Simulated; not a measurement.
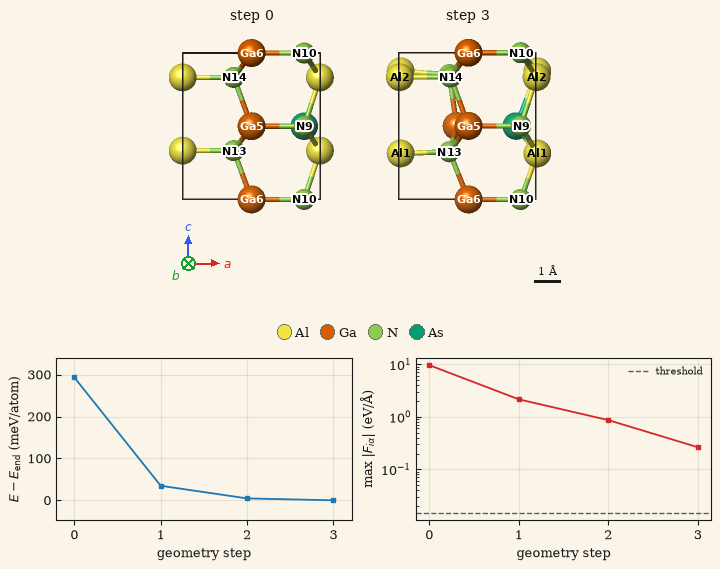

First and last geometry of a relaxation of solid Al$_{4}$Ga$_{4}$AsN$_{7}$ (set up in P3m1), with the history of the run. Style: ball-and-stick. Shown: the cell of the calculation (origin shifted), along the b axis.

Case: 1 of 8 N sites taken by As, cell and atoms relaxed.

These are results of an electronic-structure code, DFT r2SCAN, scalar-relativistic, plane waves, PAW, not measurements. Settings: plane-wave cutoff 500 eV; k-point mesh 6 × 6 × 6; occupations gaussian; smearing width 0.02 eV; no spin polarisation; cell and atoms relaxed; force threshold 0.015 eV/Å; at most 60 steps.

> Read the history and describe the run.

The run was cut off at its time limit before it had confirmed the relaxation, so the last structure need not be the relaxed one. A Ga atom moves most relative to the cell: 0.41 Å along −a. Largest moves by element: Ga 0.41 Å, Al 0.24 Å, As 0.13 Å, N 0.10 Å. The volume changes by +0.1 %, with a 5.280 → 5.258 Å (−0.4 %), b = c 6.501 → 6.517 Å (+0.2 %). Some distances before and after: As–Ga 3.254 → 2.965 Å, Al–As 1.971 → 2.257 Å, As–Ga 2.026 → 2.294 Å, Al–N 1.965 → 1.877 Å. Bond angles that change, for instance: Al–N–Al 111.1° → 98.5°, As–Ga–N 110.1° → 98.1°, N–Ga–N 108.9° → 118.0°. The space group stays P3m1 (No. 156). After 3 geometry steps the energy has fallen by 293 meV per atom. The largest force component goes from 9.7 to 0.26 eV/Å. Pressure: 6.90 GPa at the start and 0.07 GPa at the end. Cost: 4.8 min on 2 threads of Arm Neoverse V2, with other jobs on the host, peak memory 1.1 GiB.
